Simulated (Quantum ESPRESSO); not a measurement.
Geometry relaxation of Co (part 1 of 2)

The run: geometry relaxation of Co (2 atoms in the cell). Method and program: Kohn-Sham DFT of a periodic cell, PBEsol, PseudoDojo 0.4 SR PBEsol stringent, spin-polarised (Quantum ESPRESSO 7.5).

The structure derives from a Materials Project entry.

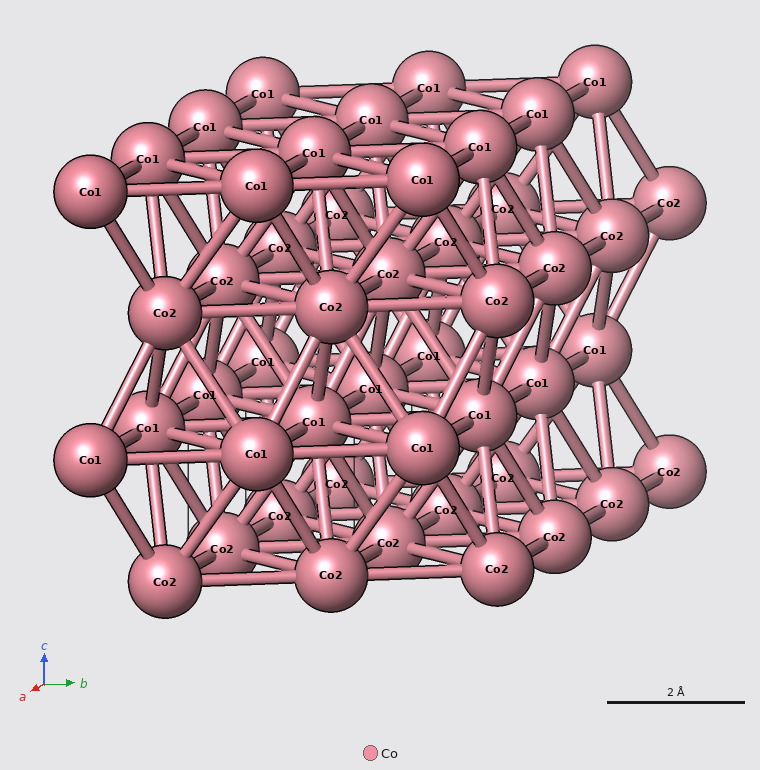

Fig. 1: The starting structure (ball-and-stick view of the cell of the calculation, repeated 4 × 3 × 2, seen slightly off an axis; atoms are numbered from 1 in the order of the input).

## Input file
```
&CONTROL
  calculation = 'relax'
  prefix = 'pwscf'
  outdir = './tmp'
  pseudo_dir = './pseudo'
  tprnfor = .true.
  disk_io = 'low'
  nstep = 40
  forc_conv_thr = 0.0004
  etot_conv_thr = 1d-05
/
&SYSTEM
  ibrav = 0
  nat = 2
  ntyp = 1
  ecutwfc = 104
  nbnd = 28
  occupations = 'smearing'
  smearing = 'fd'
  degauss = 0.00734986
  nspin = 2
  starting_magnetization(1) = 0.1176
/
&ELECTRONS
  conv_thr = 4d-10
  electron_maxstep = 120
  mixing_beta = 0.3
/
&IONS
  ion_dynamics = 'bfgs'
/
ATOMIC_SPECIES
Co    58.9332 Co.upf
CELL_PARAMETERS angstrom
   2.4719999032    0.0000000000    0.0000000000
  -1.2359999516    2.1408147143    0.0000000000
   0.0000000000    0.0000000000    4.0211440800
ATOMIC_POSITIONS crystal
Co     0.6666666667    0.3333333333    0.7500000000
Co     0.3333333333    0.6666666667    0.2500000000
K_POINTS automatic
8 8 5 0 0 0
```

Hardware: 1 thread of Arm Neoverse V1, 24 GiB of memory available, shared host.

Launched with:
```bash
OMP_NUM_THREADS=1 pw.x -in pw.in > pw.out
```

## Log
```
This program is part of the open-source Quantum ESPRESSO suite
     for quantum simulation of materials; please cite
         "P. Giannozzi et al., J. Phys.:Condens. Matter 21 395502 (2009);
         "P. Giannozzi et al., J. Phys.:Condens. Matter 29 465901 (2017);
         "P. Giannozzi et al., J. Chem. Phys. 152 154105 (2020);
          URL
     in publications or presentations arising from this work. More details at

     Message from routine setup:
     using ibrav=0 with symmetry is DISCOURAGED, use correct ibrav instead

     G-vector sticks info
     --------------------
     sticks:   dense  smooth     PW     G-vecs:    dense   smooth      PW
     Sum         637     637    187                20485    20485    3357

     Using Slab Decomposition

     bravais-lattice index     =            0
     lattice parameter (alat)  =       4.6714  a.u.
     unit-cell volume          =     143.6064 (a.u.)^3
     number of atoms/cell      =            2
     number of atomic types    =            1
     number of electrons       =        34.00
     number of Kohn-Sham states=           28
     kinetic-energy cutoff     =     104.0000  Ry
     charge density cutoff     =     416.0000  Ry
     scf convergence threshold =      4.0E-10
     mixing beta               =       0.3000
     number of iterations used =            8  plain     mixing
     energy convergence thresh.=      1.0E-05
     force convergence thresh. =      4.0E-04
     Exchange-correlation= PBESOL
                           (   1   4  10   8   0   0   0)
     nstep                     =           40

     celldm(1)=   4.671403  celldm(2)=   0.000000  celldm(3)=   0.000000
     celldm(4)=   0.000000  celldm(5)=   0.000000  celldm(6)=   0.000000

     crystal axes: (cart. coord. in units of alat)
               a(1) = (   1.000000   0.000000   0.000000 )
               a(2) = (  -0.500000   0.866025   0.000000 )
               a(3) = (   0.000000   0.000000   1.626676 )

     reciprocal axes: (cart. coord. in units 2 pi/alat)
               b(1) = (  1.000000  0.577350 -0.000000 )
               b(2) = (  0.000000  1.154701  0.000000 )
               b(3) = (  0.000000 -0.000000  0.614750 )

     PseudoPot. # 1 for Co read from file:
     Co.upf
     Pseudo is Norm-conserving + core correction, Zval = 17.0
     Generated using ONCVPSP code by D. R. Hamann
     Using radial grid of 1388 points,  6 beta functions with:
                l(1) =   0
                l(2) =   0
                l(3) =   1
                l(4) =   1
                l(5) =   2
                l(6) =   2

     atomic species   valence    mass     pseudopotential
     Co               17.00    58.93320     Co( 1.00)

     Starting magnetic structure
     atomic species   magnetization
     Co              0.118

     24 Sym. Ops., with inversion, found (12 have fractional translation)

   Cartesian axes

     site n.     atom                  positions (alat units)
         1        Co     tau(   1) = (   0.5000000   0.2886751   1.2200074  )
         2        Co     tau(   2) = (  -0.0000000   0.5773503   0.4066691  )

     number of k points=    30  Fermi-Dirac smearing, width (Ry)=  0.0073
                       cart. coord. in units 2pi/alat
        k(    1) = (   0.0000000   0.0000000   0.0000000), wk =   0.0031250
        k(    2) = (   0.0000000   0.0000000   0.1229501), wk =   0.0062500
        k(    3) = (   0.0000000   0.0000000   0.2459002), wk =   0.0062500
        k(    4) = (   0.0000000   0.1443376   0.0000000), wk =   0.0187500
        k(    5) = (   0.0000000   0.1443376   0.1229501), wk =   0.0375000
        k(    6) = (   0.0000000   0.1443376   0.2459002), wk =   0.0375000
        k(    7) = (   0.0000000   0.2886751   0.0000000), wk =   0.0187500
        k(    8) = (   0.0000000   0.2886751   0.1229501), wk =   0.0375000
        k(    9) = (   0.0000000   0.2886751   0.2459002), wk =   0.0375000
        k(   10) = (   0.0000000   0.4330127   0.0000000), wk =   0.0187500
        k(   11) = (   0.0000000   0.4330127   0.1229501), wk =   0.0375000
        k(   12) = (   0.0000000   0.4330127   0.2459002), wk =   0.0375000
        k(   13) = (   0.0000000  -0.5773503   0.0000000), wk =   0.0093750
        k(   14) = (   0.0000000  -0.5773503   0.1229501), wk =   0.0187500
        k(   15) = (   0.0000000  -0.5773503   0.2459002), wk =   0.0187500
        k(   16) = (   0.1250000   0.2165064   0.0000000), wk =   0.0187500
        k(   17) = (   0.1250000   0.2165064   0.1229501), wk =   0.0375000
        k(   18) = (   0.1250000   0.2165064   0.2459002), wk =   0.0375000
        k(   19) = (   0.1250000   0.3608439   0.0000000), wk =   0.0375000
        k(   20) = (   0.1250000   0.3608439   0.1229501), wk =   0.0750000
        k(   21) = (   0.1250000   0.3608439   0.2459002), wk =   0.0750000
        k(   22) = (   0.1250000   0.5051815   0.0000000), wk =   0.0375000
        k(   23) = (   0.1250000   0.5051815   0.1229501), wk =   0.0750000
        k(   24) = (   0.1250000   0.5051815   0.2459002), wk =   0.0750000
        k(   25) = (   0.2500000   0.4330127   0.0000000), wk =   0.0187500
        k(   26) = (   0.2500000   0.4330127   0.1229501), wk =   0.0375000
        k(   27) = (   0.2500000   0.4330127   0.2459002), wk =   0.0375000
        k(   28) = (   0.2500000   0.5773503   0.0000000), wk =   0.0187500
        k(   29) = (   0.2500000   0.5773503   0.1229501), wk =   0.0375000
        k(   30) = (   0.2500000   0.5773503   0.2459002), wk =   0.0375000

     Dense  grid:    20485 G-vectors     FFT dimensions: (  32,  32,  50)

     Generating pointlists ...
     new r_m :   0.4114 (alat units)  1.9220 (a.u.) for type    1

     Initial potential from superposition of free atoms

     starting charge      33.9995, renormalised to      34.0000
     Starting wfcs are   20 randomized atomic wfcs +    8 random wfcs

     Self-consistent Calculation

     iteration #  1     ecut=   104.00 Ry     beta= 0.30
     Davidson diagonalization with overlap
     ethr =  1.00E-02,  avg # of iterations =  4.4

     Threshold (ethr) on eigenvalues was too large:
     Diagonalizing with lowered threshold

     Davidson diagonalization with overlap
     ethr =  1.09E-04,  avg # of iterations =  2.2

     total energy              =    -615.23628643 Ry
     estimated scf accuracy    <       0.03793875 Ry

     total magnetization       =     3.28 Bohr mag/cell
     absolute magnetization    =     3.36 Bohr mag/cell

     iteration #  2     ecut=   104.00 Ry     beta= 0.30
     Davidson diagonalization with overlap
     ethr =  1.12E-04,  avg # of iterations =  1.1

     total energy              =    -615.24337290 Ry
     estimated scf accuracy    <       0.00916011 Ry

     total magnetization       =     3.27 Bohr mag/cell
     absolute magnetization    =     3.39 Bohr mag/cell

     iteration #  3     ecut=   104.00 Ry     beta= 0.30
     Davidson diagonalization with overlap
     ethr =  2.69E-05,  avg # of iterations =  1.0

     total energy              =    -615.24653560 Ry
     estimated scf accuracy    <       0.00414630 Ry

     total magnetization       =     3.27 Bohr mag/cell
     absolute magnetization    =     3.42 Bohr mag/cell

     iteration #  4     ecut=   104.00 Ry     beta= 0.30
     Davidson diagonalization with overlap
     ethr =  1.22E-05,  avg # of iterations =  1.0

     total energy              =    -615.24719989 Ry
     estimated scf accuracy    <       0.00009326 Ry

     total magnetization       =     3.25 Bohr mag/cell
     absolute magnetization    =     3.49 Bohr mag/cell

     iteration #  5     ecut=   104.00 Ry     beta= 0.30
     Davidson diagonalization with overlap
     ethr =  2.74E-07,  avg # of iterations =  2.2

     total energy              =    -615.24726135 Ry
     estimated scf accuracy    <       0.00003766 Ry

     total magnetization       =     3.26 Bohr mag/cell
     absolute magnetization    =     3.52 Bohr mag/cell

     iteration #  6     ecut=   104.00 Ry     beta= 0.30
     Davidson diagonalization with overlap
     ethr =  1.11E-07,  avg # of iterations =  2.0

     total energy              =    -615.24729944 Ry
     estimated scf accuracy    <       0.00000356 Ry

     total magnetization       =     3.27 Bohr mag/cell
     absolute magnetization    =     3.55 Bohr mag/cell

     iteration #  7     ecut=   104.00 Ry     beta= 0.30
     Davidson diagonalization with overlap
     ethr =  1.05E-08,  avg # of iterations =  1.2

     total energy              =    -615.24729962 Ry
     estimated scf accuracy    <       0.00000048 Ry

     total magnetization       =     3.27 Bohr mag/cell
     absolute magnetization    =     3.55 Bohr mag/cell

     iteration #  8     ecut=   104.00 Ry     beta= 0.30
     Davidson diagonalization with overlap
     ethr =  1.41E-09,  avg # of iterations =  1.5

     total energy              =    -615.24729981 Ry
     estimated scf accuracy    <       0.00000003 Ry

     total magnetization       =     3.27 Bohr mag/cell
     absolute magnetization    =     3.55 Bohr mag/cell

     iteration #  9     ecut=   104.00 Ry     beta= 0.30
     Davidson diagonalization with overlap
     ethr =  7.49E-11,  avg # of iterations =  2.0

     total energy              =    -615.24729983 Ry
     estimated scf accuracy    <          3.8E-09 Ry

     total magnetization       =     3.27 Bohr mag/cell
     absolute magnetization    =     3.55 Bohr mag/cell

     iteration # 10     ecut=   104.00 Ry     beta= 0.30
     Davidson diagonalization with overlap
     ethr =  1.13E-11,  avg # of iterations =  2.0

     total energy              =    -615.24729983 Ry
     estimated scf accuracy    <          3.7E-09 Ry

     total magnetization       =     3.27 Bohr mag/cell
     absolute magnetization    =     3.55 Bohr mag/cell

     iteration # 11     ecut=   104.00 Ry     beta= 0.30
     Davidson diagonalization with overlap
     ethr =  1.09E-11,  avg # of iterations =  1.4

     Magnetic moment per site  (integrated on atomic sphere of radius R)
     atom   1 (R=0.411)  charge= 15.5828  magn=  1.7002
     atom   2 (R=0.411)  charge= 15.5828  magn=  1.7002

     End of self-consistent calculation

 ------ SPIN UP ------------

          k = 0.0000 0.0000 0.0000 (  2563 PWs)   bands (ev):

   -76.3972 -76.3356 -39.9898 -39.6814 -39.6814 -39.6373 -39.6313 -39.6313
    10.1486  14.0026  16.6231  16.6804  16.6804  17.0015  17.0015  17.3877
    17.3877  18.5177  18.5177  19.0261  25.7032  41.3111  44.1281  44.1281
    44.4155  44.5494  45.3602  45.3602

          k = 0.0000 0.0000 0.1230 (  2593 PWs)   bands (ev):

   -76.3913 -76.3415 -39.9566 -39.6766 -39.6766 -39.6714 -39.6361 -39.6361
    10.5516  13.8859  16.5209  16.6003  16.6003  16.8980  16.8980  17.6114
    17.6114  17.7721  18.4893  18.4893  27.7843  40.9237  42.0660  43.6936
    44.4859  44.4859  45.4915  45.4915

          k = 0.0000 0.0000 0.2459 (  2580 PWs)   bands (ev):

   -76.3760 -76.3569 -39.8692 -39.7603 -39.6641 -39.6641 -39.6486 -39.6486
    11.6761  13.1107  16.3220  16.4666  16.5708  16.5708  16.6968  16.6968
    18.0133  18.0133  18.3373  18.3373  31.9285  36.6953  41.7371  42.4970
    45.3979  45.3979  45.7789  45.7789

          k = 0.0000 0.1443 0.0000 (  2595 PWs)   bands (ev):

   -76.3893 -76.3319 -39.9727 -39.7194 -39.6936 -39.6706 -39.6442 -39.6378
    10.7007  14.3280  16.2850  16.8384  16.8587  16.9433  17.0059  17.2311
    17.2345  17.4315  18.5800  21.0090  25.7960  37.6991  40.7286  41.3637
    44.2079  45.2338  45.8566  48.8045

          k = 0.0000 0.1443 0.1230 (  2586 PWs)   bands (ev):

   -76.3839 -76.3374 -39.9438 -39.7131 -39.6974 -39.6883 -39.6534 -39.6431
    11.0884  14.2581  16.3168  16.3914  16.6142  16.8102  17.0854  17.1143
    17.5366  17.6194  18.5299  19.8245  28.0668  37.9829  40.9550  41.1486
    42.1315  43.2640  45.8058  46.8197

          k = 0.0000 0.1443 0.2459 (  2573 PWs)   bands (ev):

   -76.3695 -76.3518 -39.8680 -39.7738 -39.6946 -39.6743 -39.6725 -39.6571
    12.1681  13.5484  15.9777  16.1962  16.4643  16.7699  16.7759  16.9109
    17.9732  18.1086  18.3342  18.7315  32.2943  37.0711  38.8221  40.1316
    42.3793  43.0135  44.0510  44.3289

          k = 0.0000 0.2887 0.0000 (  2579 PWs)   bands (ev):

   -76.3695 -76.3237 -39.9270 -39.8121 -39.7634 -39.7220 -39.6654 -39.6544
    12.1964  14.8347  15.6796  15.9735  16.6552  16.9109  17.1013  17.6065
    17.6237  17.8301  18.6751  23.6711  26.1526  32.0602  37.4573  39.3674
    39.6768  43.7559  43.8923  47.7060

          k = 0.0000 0.2887 0.1230 (  2582 PWs)   bands (ev):

   -76.3652 -76.3281 -39.9168 -39.7979 -39.7800 -39.7156 -39.6734 -39.6609
    12.5045  14.8784  15.4805  16.0485  16.4567  16.9677  17.0775  17.6619
    17.7932  17.7983  18.5922  21.5991  28.9766  32.4224  37.2297  37.9779
    40.9306  42.4520  44.3543  44.5747

          k = 0.0000 0.2887 0.2459 (  2584 PWs)   bands (ev):

   -76.3537 -76.3396 -39.8846 -39.8356 -39.7467 -39.7018 -39.6987 -39.6778
    13.3310  14.3482  15.5529  15.9608  16.4432  16.8133  17.1477  17.4229
    18.0451  18.3594  18.3935  19.5665  32.9568  33.6381  35.2473  38.3123
    39.4630  41.7307  41.7475  42.7420

          k = 0.0000 0.4330 0.0000 (  2585 PWs)   bands (ev):

   -76.3477 -76.3176 -39.9058 -39.8694 -39.8538 -39.7495 -39.6984 -39.6718
    13.8403  14.6608  14.9488  16.2438  16.6359  16.8324  16.9017  18.3668
    18.5019  18.7290  18.8300  25.5737  26.6733  28.7091  34.9051  35.1521
    36.0757  41.9386  42.3468  45.3771

          k = 0.0000 0.4330 0.1230 (  2570 PWs)   bands (ev):

   -76.3448 -76.3205 -39.9333 -39.8781 -39.8179 -39.7421 -39.6979 -39.6792
    13.8432  14.6657  15.1721  15.8118  16.7907  16.8892  17.5969  18.3030
    18.3998  18.6464  18.6810  23.2399  27.6076  30.4389  33.2991  35.7485
    38.3752  41.8447  42.2361  42.7814

          k = 0.0000 0.4330 0.2459 (  2568 PWs)   bands (ev):

   -76.3373 -76.3280 -39.9414 -39.9173 -39.7557 -39.7227 -39.7127 -39.6987
    14.0150  14.4062  15.3890  15.6870  17.2170  17.2789  17.7928  18.0337
    18.4831  18.5883  18.9163  20.7339  28.5798  29.9778  35.6716  37.4048
    39.2839  39.8414  41.0080  41.9019

          k = 0.0000-0.5774 0.0000 (  2558 PWs)   bands (ev):

   -76.3369 -76.3168 -39.9449 -39.8906 -39.8360 -39.7606 -39.7216 -39.6792
    14.4072  14.4246  14.7067  16.5304  16.7110  16.7247  17.0795  18.6778
    18.7440  18.8293  20.6431  22.6940  29.0059  29.6710  32.0997  33.3792
    34.2907  41.6259  41.7495  44.4680

          k = 0.0000-0.5774 0.1230 (  2570 PWs)   bands (ev):

   -76.3350 -76.3187 -39.9625 -39.9133 -39.8021 -39.7529 -39.7149 -39.6870
    14.0905  14.4719  15.2802  15.6585  16.7056  17.1154  18.0656  18.4575
    18.7235  18.8180  20.3308  22.4215  27.8990  28.1207  34.4034  34.9184
    35.2906  41.4505  41.7508  42.0814

          k = 0.0000-0.5774 0.2459 (  2572 PWs)   bands (ev):

   -76.3299 -76.3237 -39.9728 -39.9525 -39.7495 -39.7326 -39.7176 -39.7074
    14.0493  14.3401  15.3359  15.5436  17.1907  17.7077  17.8542  18.7169
    18.7513  18.7883  20.2362  21.5048  26.8378  26.8669  36.6409  37.8272
    38.1803  39.1335  40.8563  41.7347

          k = 0.1250 0.2165 0.0000 (  2591 PWs)   bands (ev):

   -76.3755 -76.3260 -39.9412 -39.7739 -39.7521 -39.7012 -39.6584 -39.6573
    11.7369  14.8149  15.9034  16.0018  16.7226  16.8331  17.2064  17.3261
    17.4746  17.7755  18.6200  22.9304  26.0498  34.7736  35.3519  41.6455
    42.5399  43.4693  43.7476  46.8585

          k = 0.1250 0.2165 0.1230 (  2578 PWs)   bands (ev):

   -76.3708 -76.3307 -39.9229 -39.7639 -39.7617 -39.7087 -39.6642 -39.6631
    12.0814  14.8448  15.6898  15.9710  16.5797  16.7976  17.0780  17.3978
    17.7483  17.7718  18.5676  21.1378  28.6946  35.0999  35.7456  39.8085
    40.5308  43.7213  45.0268  45.4675
```

Timing: the PBEsol relaxation behind this (2 atoms in its input) took 53 s on one thread of Arm Neoverse V1. The machine was shared with other jobs.
